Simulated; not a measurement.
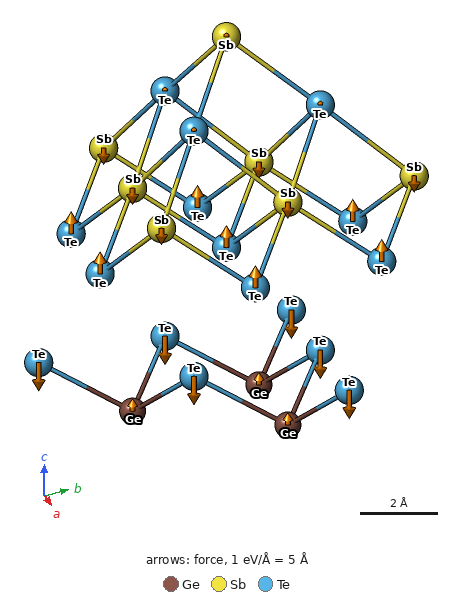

Starting geometry of solid GeSb$_{2}$Te$_{4}$ (set up in R3m) with the computed forces as orange arrows. A ball-and-stick model of the atoms within 5.8 Å of the atom that moves most (axes of the conventional cell (3 times the calculation's cell)), seen slightly off an axis. Lengths and directions refer to the drawn axes.

Computed with an electronic-structure code, DFT PBEsol, scalar-relativistic, plane waves, PAW. Set-up: plane-wave cutoff 420 eV; k-point mesh 12 × 12 × 12; occupations gaussian; smearing width 0.02 eV; no spin polarisation; cell and atoms relaxed; force threshold 0.005 eV/Å; at most 80 steps.

### Is this structure relaxed? If not, where do the atoms go?

It isn't relaxed: the largest force vector, on a Te atom, is 0.16 eV/Å. The final displacements have little in common with the starting forces (cosine between the two patterns −0.29). Over 6 accepted moves (7 points after the start) the energy falls by 0.104 eV per cell of the calculation. Largest force component: 0.16 eV/Å at the start, 0.0036 eV/Å at the end. Pressure: −2.29 GPa at the start and 0.00 GPa at the end. The SCF was repeated once at an unchanged geometry on a basis and grid sized afresh for the cell, which shifted the energy by 2.7 meV per cell of the calculation at most. The atom that moves furthest relative to the cell is a Te atom (0.12 Å along −c). By element the largest moves are Te 0.12 Å, Sb 0.07 Å. Ge stays in place. The drawn cell changes as follows: a = b 4.309 → 4.234 Å (−1.7 %), c 41.691 → 40.413 Å (−3.1 %); the volume changes by −6.4 %. Some distances before and after: Sb–Te 3.160 → 3.115 Å, Ge–Te 2.864 → 2.825 Å, Sb–Te 3.018 → 2.982 Å, Sb–Te 3.206 → 3.177 Å. The space group stays R3m (No. 160).
